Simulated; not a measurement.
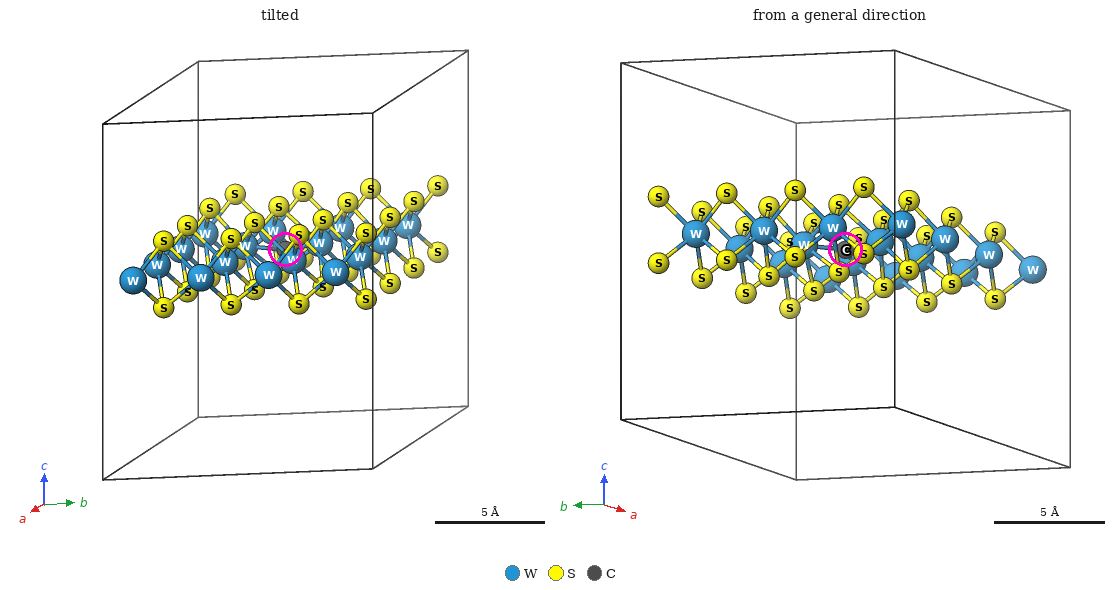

Drawn in the ball-and-stick manner and seen slightly off an axis and from a general direction. The parallelepiped is the supercell. The host is WS2, in a cell of 48 sites, and the cell carries a charge of +3. A ring marks the defect's site.

Q: Where does the cell differ from the host, and how?

A: An interstitial carbon atom. It is bonded to three W in a trigonal planar arrangement at about 2.0 Å. Some metal-metal contacts may not be counted.

Its origin is a structure listed in the Materials Project, repeated into a supercell with a point defect put in. Earlier steps of the study, as a rule a relaxation of our own, may have changed the cell and positions, so they can lie some per cent off the listed ones. It was set up as input for a calculation with the program.

Time and hardware: the PBE+D3(BJ) relaxation behind this (49 atoms in its input) was stopped at its time limit after 10 min of wall time on 4 threads of Arm Neoverse V2, with a peak memory of 8.2 GiB. The machine was shared with other jobs. The program was a development build.
